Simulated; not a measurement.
**Single-point calculation of Mg₂₃SnO₂₄ (part 1 of 2)**

The run: single-point calculation of Mg₂₃SnO₂₄ (defect cell, 48 atoms in the cell). Method and program: DFT PBE, scalar-relativistic, plane waves, PAW, spin-polarised.

The structure derives from a Materials Project entry.

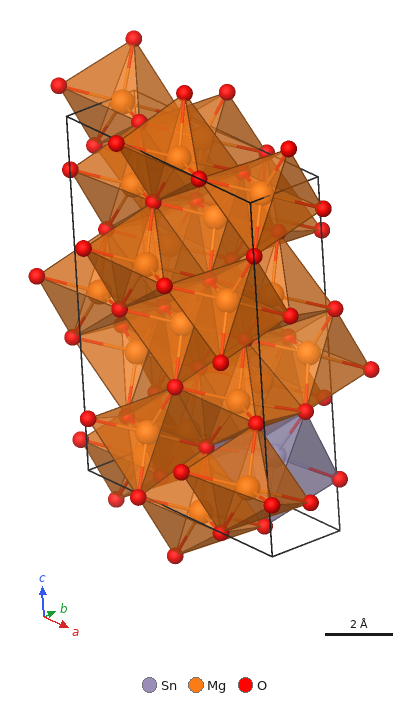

The input geometry (polyhedral view of the cell of the calculation, seen slightly off an axis; polyhedra are completed across the faces of the cell). An atom can appear more than once, as a periodic image.

**Key numbers**

| quantity | value |
| --- | --- |
| outcome | converged |
| electrons treated | 388 |
| free energy | −63952.0895 eV |
| Fermi energy | 9.907 eV |
| gap on the k-point mesh | 1.63 eV |
| net moment of the cell | 0.00 μB |
| integrated absolute moment | 0.00 μB |
| largest force (length of the vector) | 0.019 eV/Å |
| hardware | 4 threads of Arm Neoverse V1, 24 GiB of memory available, shared host |
| wall time | 2.7 min (CPU time 11 min) |
| peak memory | 3.2 GiB |

**Notes**

Notes on the run: no lower state was ruled out.

**The input**
```yaml
crystal:
  lattice:
    - [5.229567, -3.019292, -4.178041]
    - [-5.229567, 3.019292, -4.178041]
    - [5.229567, 9.057875, 4.17804]
  atoms:
    - { symbol: Sn, position: [0.7957911484, 0.6431579141, 0.1880159728] }
    - { symbol: Mg, position: [0.2956323708, 0.1248808511, 0.1695821011] }
    - { symbol: Mg, position: [0.6293201334, 0.9550492271, 0.3334457756] }
    - { symbol: Mg, position: [0.1401637999, 0.4458993197, 0.3351430983] }
    - { symbol: Mg, position: [0.4648064658, 0.2909800932, 0.504869815] }
    - { symbol: Mg, position: [0.9650149915, 0.7939455628, 0.5080373488] }
    - { symbol: Mg, position: [0.2882312123, 0.6234942968, 0.6608046018] }
    - { symbol: Mg, position: [0.7898407615, 0.1244527415, 0.6633791427] }
    - { symbol: Mg, position: [0.1208975747, 0.9628237871, 0.8328059352] }
    - { symbol: Mg, position: [0.6207773556, 0.4622999184, 0.8321636941] }
    - { symbol: Mg, position: [0.9533122622, 0.291414667, -0.0061948969] }
    - { symbol: Mg, position: [0.4435080074, 0.7939808267, -0.0134294274] }
    - { symbol: Mg, position: [0.8686803183, 0.0475055732, 0.1593920647] }
    - { symbol: Mg, position: [0.3628171481, 0.5416399446, 0.1593877491] }
    - { symbol: Mg, position: [0.7192710322, 0.3699413191, 0.3429690555] }
    - { symbol: Mg, position: [0.2239616353, 0.8746184916, 0.3429702189] }
    - { symbol: Mg, position: [0.5467463187, 0.705244482, 0.4997672182] }
    - { symbol: Mg, position: [0.0454489477, 0.2039541961, 0.4997766896] }
    - { symbol: Mg, position: [0.378151604, 0.0430998564, 0.6705282352] }
    - { symbol: Mg, position: [0.878343873, 0.5432952522, 0.6705246929] }
    - { symbol: Mg, position: [0.2039022577, 0.3748744577, 0.8281969568] }
    - { symbol: Mg, position: [0.7042385866, 0.8752132458, 0.828195121] }
    - { symbol: Mg, position: [0.0407925849, 0.7136781605, -0.0021840572] }
    - { symbol: Mg, position: [0.5350607382, 0.2079480143, -0.002177445] }
    - { symbol: O, position: [0.0590394641, 0.8895319449, 0.1679511474] }
    - { symbol: O, position: [0.5293166603, 0.3598510958, 0.1679438564] }
    - { symbol: O, position: [0.8803791415, 0.1987587453, 0.3318508411] }
    - { symbol: O, position: [0.3840168217, 0.7023858792, 0.3318440095] }
    - { symbol: O, position: [0.7132056155, 0.5413006908, 0.5045657915] }
    - { symbol: O, position: [0.2141884097, 0.0422847879, 0.5045683922] }
    - { symbol: O, position: [0.5392766715, 0.8736968575, 0.6623772427] }
    - { symbol: O, position: [0.0395963218, 0.3740183511, 0.6623802117] }
    - { symbol: O, position: [0.3736971209, 0.2139092556, 0.8336008863] }
    - { symbol: O, position: [0.870604237, 0.7108170916, 0.8335982281] }
    - { symbol: O, position: [0.1972887272, 0.5395460112, -0.008129913] }
    - { symbol: O, position: [0.703243974, 0.0454963041, -0.0081281645] }
    - { symbol: O, position: [0.5941319426, 0.8105132822, 0.1537150684] }
    - { symbol: O, position: [0.1205264394, 0.2908527734, 0.1604600171] }
    - { symbol: O, position: [0.4659852296, 0.12466957, 0.3397287234] }
    - { symbol: O, position: [0.9975421861, 0.6175937979, 0.3641944981] }
    - { symbol: O, position: [0.2999129146, 0.4526952176, 0.5016809069] }
    - { symbol: O, position: [0.7955164709, 0.9567090034, 0.5012961769] }
    - { symbol: O, position: [0.1291966168, 0.7951801308, 0.6734604353] }
    - { symbol: O, position: [0.628915208, 0.293247417, 0.6712444359] }
    - { symbol: O, position: [0.9545718791, 0.1251687276, 0.8288203594] }
    - { symbol: O, position: [0.4534340024, 0.6253091773, 0.8278242118] }
    - { symbol: O, position: [0.7880835555, 0.4632869157, 0.0004500575] }
    - { symbol: O, position: [0.2850009003, 0.9617107792, -0.0042135201] }
magnetization:
  spin_polarized: true
basis:
  ecutwfc: 420
  fft_grid_basis: typed
kpoints:
  mp_grid: { grid: [2, 2, 2] }
hamiltonian:
  xc: pbe
  pseudopotentials: { kind: paw }
scf:
  occupations: { method: gaussian, width: 0.05 }
  n_extra_bands: 18
output:
  forces: true
  stress: false
  eigenvalues: true
  bader: false
  write_density: false
  volumetric_format: npy
  populations: true
  band_densities: [{ e_range: [-1.42, -0.81] }, { e_range: [0.81, 1.42] }]
  dos:
    e_range: [-30, 8]
    de: 0.02
    method: { smearing: { sigma: 0.03, scheme: gaussian } }
    projected: { site_lists: { Mg: [Mg], O: [O], Sn: [Sn] } }
checkpoint:
  read: start.run
  write: ck
  compress: false
  write_wavefunctions: false
  write_every: 100000
```

Run as:
```bash
dft run input.yaml --threads 4 --pin off --max-ram 10240MiB --backend cpu --events-out ev --progress --plain --runs-dir out
```

**Log**
```
Warning: at least one further symmetry operation maps every atom of the structure, as the run holds it, onto an atom to within 3.10e-5 (fractional), and is not used: no operation is sought that the atoms, as the run holds them, miss by more than 2.00e-5, twice crystal.symmetry.tolerance (1.0e-5). The run uses 1 unitary operations. The run imposes no operation that its atoms and lattice do not hold. Figures that only the operations left out would make equal are not made equal, and some can differ by far more than the structure misses those operations by: interpolated phonon frequencies and what the tetrahedron methods give by atom among them (crystal.symmetry.tolerance lists what is known). If the more symmetric structure is meant (of a frozen-density pass: in the run whose state it reads), write the positions to more decimals or symmetrise them. If the atoms are displaced on purpose, the operation is rightly left out
Warning: checkpoint.read: spin seed differs: saved b7c76de0dc05…, current 083a080d8c0e…; the loaded state replaces the seed-built initial guess (but the starting_ns of a DFT+U solve that opens without the state's occupation matrices), so the run may converge into the producing seed's basin, or, where the symmetry group that follows from this deck's starting moments and starting_ns does not hold the saved magnetisation, lose that magnetisation at its first build. Where atoms have moved since the state was saved, this difference can also decide whether moments are moved with them. A self-consistent run of this deck without the state starts from its starting moments and, under a DFT+U term, its starting_ns
scf.n_extra_bands = 18 over 194 filled bands (N_el = 388.0): the run solves 212 bands
Engine: dft, aarch64-unknown-linux-gnu
Pseudopotentials: kind: paw
Pseudopotential: Sn, paw, valence charge 14, recommended cutoff 420 eV (normal), Sn.paw
Pseudopotential: Mg, paw, valence charge 10, recommended cutoff 420 eV (normal), Mg.paw
Pseudopotential: O, paw, valence charge 6, recommended cutoff 420 eV (normal), O.paw
Functional definition: PBE
  parameter kappa = 0.804
  parameter beta = 0.06672455060314922
  exchange = pbe_x(kappa = kappa, mu = beta*pi^2/3)
  correlation = pbe_c(beta = beta)
Crystal: 48 atoms, lattice volume = 527.756 Å³
Basis set: ecut = 420 eV, 10319 PW (Γ), exchange–correlation on 100×100×160 points (8 copies of the dense FFT grid, shifted against one another)
Bands: 212, of which v1, the nominal top of the filled ones, is band 194 counted from 1 (193 counted from 0)
Symmetry: 1 space group operations
Space group: P1 (ITA 1), of the structure as read, at distance tolerance 8.1e-5 Å
k-points: 8
Non-local potential: Sn, projectors of the file, l = 0: 2, l = 1: 2, l = 2: 2, l = 3: 2
Non-local potential: Mg, projectors of the file, l = 0: 3, l = 1: 2, l = 2: 1
Non-local potential: O, projectors of the file, l = 0: 2, l = 1: 2, l = 2: 1
PAW form: soft (Blöchl's): semilocal exchange-correlation on the pseudo side does not see the compensation charge
PAW one-centre angular grid: Sn, 590 points (default); XC on 64 Gauss nodes
PAW one-centre angular grid: Mg, 110 points (default); XC on 64 Gauss nodes
PAW one-centre angular grid: O, 110 points (default); XC on 64 Gauss nodes
Initial density: read from a saved state, or passed on in memory by an earlier SCF of this step, an earlier step, the calling program or the single point that the run made first
Stability of the state it starts from, as read at its close in the collinear treatment: not read negative (Ritz values of 1 − χ₀K, real part plus size of imaginary part, from 0.72 to 0.75, by its mixing steps under no symmetry); its run was given moments
Initial wavefunctions: pseudopotential atomic-orbital guess
Functional: x = pbe(κ = 0.804, μ = 0.2195149727645171), c = pbe(β = 0.06672455060314922)
iter 1 solved again at ethr=7.04e-9 eV; its pass at ethr=3.10e-3 eV (dr2=2.73e-5 eV) is discarded
SCF iter   1: F=—  HF=-63952.089510 eV  |F-HF|=—  |Δ(HF+E_count)|=         —  Δρ=3.13e-7 (↑3.13e-7 ↓2.68e-7)  dr2=1.23e-9  dr2_m=6.61e-11  M=0.000 μB ∫|m|=0.000 μB  β_m=0.30  ethr=7.04e-9  ⟨swp⟩=4.2  Hψ=25446  notcnv=0
preconditioner: auto → Resta (q_TF=auto, 2.592 Å⁻¹)  ε∞=4.2  [insulator: Δε(μ)=1.635 eV  Ē_g=12.974 eV  σ=0.050 eV  W_gap=1.00  n_scr=150 (ndim 8)  ℏωp=23.1 eV  f_vac=0.050  D(μ)=0.00/eV (n_scr^D=0)  ε∞_Penn≈4.2]
spin=Collinear: Resta preconditioning applied to the charge; magnetization (m = ρ↑ − ρ↓) channel mixes plain (no charge-response kernel on spin).
SCF iter   2: F=-63952.089510 eV  HF=-63952.089510 eV  |F-HF|=2.26e-10  |Δ(HF+E_count)|=   1.87e-8  Δρ=1.43e-7 (↑1.32e-7 ↓1.43e-7)  dr2=1.94e-10  dr2_m=4.23e-11  M=0.000 μB ∫|m|=0.000 μB  ethr=1.00e-12  ⟨swp⟩=7.5  Hψ=13197  notcnv=0
SCF 1 converged in 2 iterations: F = -63952.089510 eV  dr2 = 1.94e-10
  greatest PAW one-centre occupation: 1.000 electrons in one spin orbital (limit 2), on the Mg atom at site 11 (counted from 0), in its partial waves of l = 0
NSCF: frozen V_eff on 8 k-points
SCF converged after 2 iterations
Magnetization: 0.0000 μB (194.0000 up, 194.0000 down)
Absolute magnetization: 0.0000 μB (∫|ρ↑−ρ↓|, with the PAW one-centre terms)
Spin contamination: 0.0000 ħ² per cell (⟨S²⟩ above its minimum at these occupations)
Per-site moments (μB) at R_I (Å): [(-1.6715237638082192e-8, 0.9158414995607195), (1.8417475541123403e-8, 0.8105594321736681), (1.1677590557764286e-8, 0.8218750236917266), (9.640677039182154e-9, 0.792904161396897), (8.642376798572871e-10, 0.8136710521680796), (1.2045115207562269e-8, 0.8098453789165133), (9.841137946791497e-10, 0.8233608211663301), (7.241218158265346e-10, 0.821952995487516), (8.375201192953427e-10, 0.8147404665644113), (1.0838954821530017e-8, 0.8226866879246763), (1.0385253525879392e-8, 0.8250836606889229), (1.0512158401356207e-8, 0.7947245940519295), (2.2361330367616157e-8, 0.8214161116885708), (2.226169976639259e-8, 0.8213971574143668), (2.4014781074342034e-8, 0.8254919229622739), (2.4030500879642877e-8, 0.8255169129931181), (-8.561071975885634e-10, 0.8232760437527813), (-8.630026314583035e-10, 0.8232896583327735), (2.0345738444589572e-10, 0.8233069570581577), (2.796055652466795e-10, 0.8232979454041368), (-3.96532309593016e-10, 0.8231397971069548), (-3.894738840673679e-10, 0.8231387591902098), (1.9500289696626758e-8, 0.8221460951032457), (1.9516916294899257e-8, 0.8221573415611302), (-8.805578986105477e-7, 0.8105899125274736), (-8.801496869975683e-7, 0.8105594321736681), (4.287218531244628e-8, 0.8214161116885708), (4.3534190817553017e-8, 0.8213971574143668), (1.1975866523318492e-8, 0.8232760437527813), (1.2756503768405501e-8, 0.8232896583327735), (1.6252694625625137e-9, 0.8231387591902098), (8.558820192631469e-10, 0.8231397971069548), (1.1652857596493414e-8, 0.8221573415611302), (1.2017539373727638e-8, 0.8221460951032457), (3.3394232386027956e-8, 0.8242129541379418), (3.305664709151322e-8, 0.8242298369872846), (-1.042950683440386e-6, 0.7947245940519295), (3.818418165157287e-8, 0.8256857013940293), (1.04698188231413e-8, 0.825645191476634), (-1.038432653196079e-6, 0.792904161396897), (4.8804476504024615e-9, 0.8132723983266786), (9.286862071738287e-9, 0.821952995487516), (-5.308915151139857e-9, 0.8152900575795232), (-3.5149263020716706e-9, 0.8220060705680811), (3.399514666121507e-9, 0.818871457381043), (1.2433486108307169e-8, 0.8166950221896806), (-8.711509129057367e-7, 0.8359350592817472), (4.3905574884943195e-9, 0.8136012113655752)]
Free energy (F): -63952.089510 eV
Harris-Foulkes:  -63952.089510 eV  (|F-HF|=2.26e-10)
Internal energy: -63952.089510 eV  (E = F + TS)
E sigma→0 (E₀):  -63952.089510 eV
Fermi energy:    9.907332 eV
--- Per-component energies (eV) ---
  E_band       = -7396.664706
  E_kinetic    = 6247.431145
  E_local      = -42796.429510  (includes V_loc(G=0)·N_el)
  E_nonlocal   = 3304.876910
  E_hartree    = 15478.373469
  E_xc         = -2876.224554
  E_vxc        = -3290.137996  (∫ρ·V_xc dr)
  E_paw        = -14641.563070  (= ΣΔE_a)
  E_vpaw       = -1819.212184  (= ΣTr[D̂ρ^β])
  E_aug_tail   = 0.059769  (compensation charges beyond the density's cutoff)
  E_ewald      = -28668.613670
  E_smearing   = -0.000000  (= −TS)
  E_closure    = 0.000000  (closes the sum)
  Σ components = -63952.089510   (vs F -63952.089510, Δ=0.00e0)
--- Forces (eV/Å), atoms counted from 1 ---
  atom   1  Sn    -0.01787326     0.00765593     0.00011334
  atom   2  Mg     0.00217344     0.00151076     0.00072078
  atom   3  Mg    -0.00234913     0.00189931    -0.00019133
  atom   4  Mg    -0.00389167     0.00788025    -0.00017227
  atom   5  Mg    -0.00104387    -0.00052966    -0.00009365
  atom   6  Mg     0.00292258    -0.00666266    -0.00021456
  atom   7  Mg     0.00325538    -0.00094479     0.00002779
  atom   8  Mg     0.00249125     0.00018517    -0.00016856
  atom   9  Mg     0.00054824    -0.00010984    -0.00014879
  atom  10  Mg    -0.00260165    -0.00102351    -0.00013682
  atom  11  Mg    -0.00187319    -0.00240832     0.00014114
  atom  12  Mg    -0.00155790    -0.00155393    -0.00017420
  atom  13  Mg    -0.00304645    -0.00263960     0.00079238
  atom  14  Mg    -0.00339230    -0.00240656    -0.00012575
  atom  15  Mg     0.00025646    -0.00045062     0.00243545
  atom  16  Mg     0.00008983    -0.00009240    -0.00243004
  atom  17  Mg     0.00174396    -0.00001755     0.00097782
  atom  18  Mg     0.00173179    -0.00088469    -0.00078010
  atom  19  Mg    -0.00058522     0.00200508    -0.00018449
  atom  20  Mg    -0.00022022     0.00214103     0.00031959
  atom  21  Mg     0.00010538     0.00124994     0.00023277
  atom  22  Mg     0.00035929     0.00136421    -0.00017960
  atom  23  Mg    -0.00042723     0.00140260    -0.00043725
  atom  24  Mg    -0.00069322     0.00087030     0.00034628
  atom  25  O      0.00410734     0.00145958    -0.00477384
  atom  26  O      0.00560779     0.00112089     0.00435143
  atom  27  O     -0.00149001    -0.00029536    -0.00521704
  atom  28  O     -0.00135229     0.00021009     0.00481994
  atom  29  O     -0.00149110    -0.00162542    -0.00150833
  atom  30  O     -0.00147013    -0.00166624     0.00135897
  atom  31  O     -0.00344148    -0.00281712     0.00031727
  atom  32  O     -0.00348111    -0.00266276    -0.00081342
  atom  33  O     -0.00180841    -0.00009901    -0.00105215
  atom  34  O     -0.00185661     0.00003281     0.00065678
  atom  35  O     -0.00100287     0.00110315     0.00263606
  atom  36  O     -0.00135015     0.00121937    -0.00319087
  atom  37  O      0.01016122     0.00070833     0.00002507
  atom  38  O     -0.00034272     0.00061512     0.00010043
  atom  39  O      0.00339217     0.00236890    -0.00008692
  atom  40  O      0.00480204    -0.00483482     0.00048948
  atom  41  O      0.00364913    -0.00032784     0.00023380
  atom  42  O      0.00126746    -0.00206931     0.00041684
  atom  43  O      0.00049948     0.00214150    -0.00007891
  atom  44  O      0.00110291    -0.00228131     0.00001762
  atom  45  O     -0.00025457     0.00151665     0.00019553
  atom  46  O     -0.00117966    -0.00199693     0.00009051
  atom  47  O      0.00883430    -0.00034535     0.00007006
  atom  48  O      0.00098252     0.00007850     0.00027168
  max |Σ_I F_I| component: 7.58e-6 eV/Å
--- Band table (eV; the first three rows and the last of 16) ---
```
